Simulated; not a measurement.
System: Mn3Al.

The calculation's input:

```
crystal:
  lattice:
    - [0.0, 2.840661203, 2.840661203]
    - [2.840661203, 0.0, 2.840661203]
    - [2.840661203, 2.840661203, 0.0]
  atoms:
    - { symbol: Al, position: [0.0, 0.0, 0.0] }
    - { symbol: Mn, position: [0.5, 0.5, 0.5], spin: 2.42 }
    - { symbol: Mn, position: [0.25, 0.25, 0.25], spin: -1.19 }
    - { symbol: Mn, position: [0.75, 0.75, 0.75], spin: -1.19 }
basis:
  ecutwfc: 420
kpoints:
  mp_grid: { grid: [12, 12, 12] }
hamiltonian:
  xc: pbesol
scf:
  occupations: { method: gaussian, width: 0.1 }
output:
  forces: true
  stress: true
  eigenvalues: true
  populations: true
  write_density: true
  write_potential: true
  elf: true
  volumetric_format: npy
magnetization:
  spin_polarized: true
relax:
  adjacent_minimum: "off"
  f_tol: 0.01
  max_steps: 60
  cell: { stress_tol: 0.1 }
```

Command:

```sh
dft run input.yaml --threads 1 --pin off --max-ram 2560MiB --backend cpu --events-out ev --progress --plain --runs-dir out
```

Below, planes, directions and counts refer to the conventional cell (a = 5.68 Å, b = 5.68 Å, c = 5.68 Å, α = 90.00°, β = 90.00°, γ = 90.00°).

The fields are those of the run's last geometry, not of the input's.

Space group Fm-3m; spin-polarised.

Method: DFT PBEsol, scalar-relativistic, plane waves, PAW.

**What will maps of the valence pseudo-density, electron localisation function and spin density show?**

Mn–Mn (2.46 Å): ρ at the midpoint is about 0.39 e/Å³; the ELF is about 0.30 at the midpoint.
Mn–Al (2.46 Å): ρ is about 0.32 e/Å³ halfway; the ELF is about 0.30 at the midpoint.
The spin density sits on Mn: +2.2 μB (×4) and −1.1 μB (×8) in one cell of 16 atoms: ferrimagnetic (opposed moments on unlike sites) in this solution. The cell of the calculation (4 atoms) carries 0.0 μB of net spin moment.

**Does the calculation make it a metal, or give it a gap?**

It has no gap at the Fermi level at this level of theory.

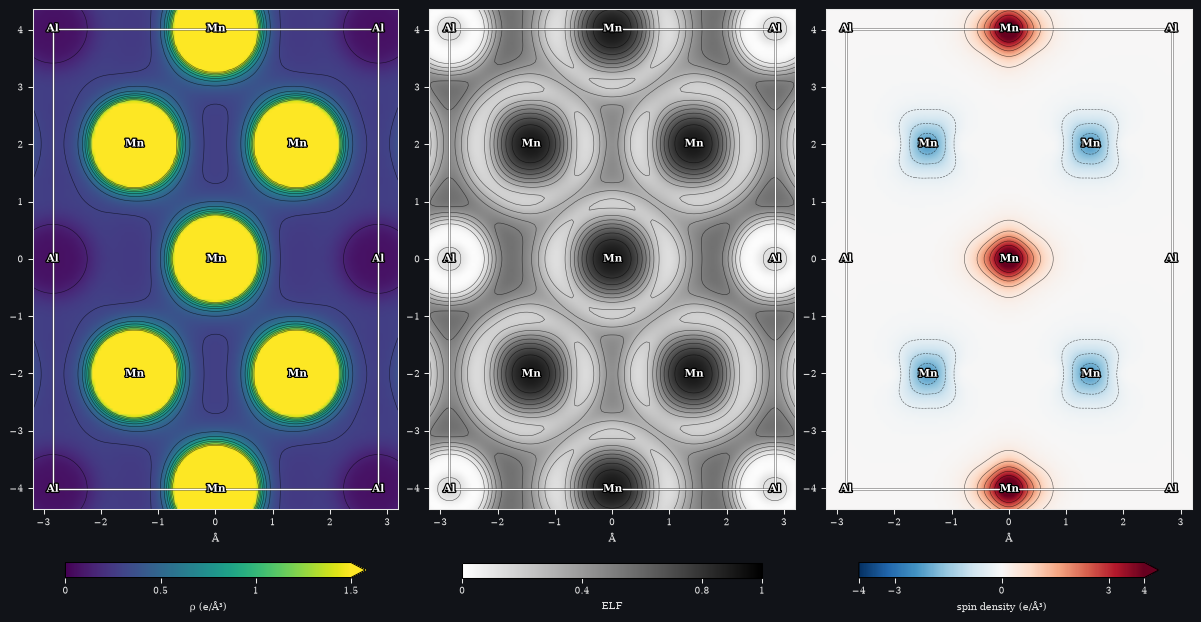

Computed valence pseudo-density, electron localisation function and spin density on the (110) plane of the conventional cell, in this order. 

The density is the valence pseudo-density of a PAW calculation; it isn't the true density close to the nuclei.

The PBEsol cell relaxation behind this (4 atoms in its input) took 46 s on one thread of Intel Xeon Platinum 8375C (Ice Lake), with a peak memory of 0.53 GiB. The host was shared, so the time is rough. The program was a development build.
